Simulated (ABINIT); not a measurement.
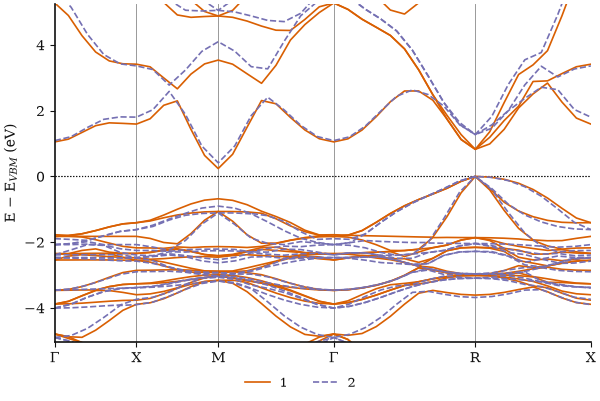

Band structures of Cu3N, space group Pm-3m (No. 221), 4 atoms in the cell (cubic a = 3.807 Å), by two methods on the same cell. Each is counted from its own valence-band top.

> Which curve is which? The methods: BP86, TB-mBJ.

1 is BP86; 2 is TB-mBJ. BP86 gives a gap of 0.24 eV along the path and TB-mBJ gives a gap of 0.41 eV along the path.

Settings. BP86: JTH PAW PBE v2.0, no spin polarisation, no spin-orbit coupling, 7×7×7 k mesh, 707 eV cutoff, Fermi-Dirac smearing of 0.05 eV (ABINIT). TB-mBJ: JTH PAW LDA v2.0, no spin polarisation, no spin-orbit coupling, 7×7×7 k mesh, 844 eV cutoff, Fermi-Dirac smearing of 0.05 eV (ABINIT).

Bands are joined in order of energy. The PAW data sets were made with another functional. LDA, GGA and most meta-GGA functionals understate gaps. TB-mBJ: the constant c of TB-mBJ comes from the pseudo density here, which moves gaps by up to 0.3 eV between sets of potentials.

Wall-clock times with 4 atoms in the input: BP86 band structure, 3.5 min on one thread of Arm Neoverse V1; TB-mBJ band structure, 9.9 min on 4 MPI ranks of AMD EPYC 7R43 (Zen 3). The times give a sense of scale, and aren't a controlled comparison. The hosts were shared with other jobs.
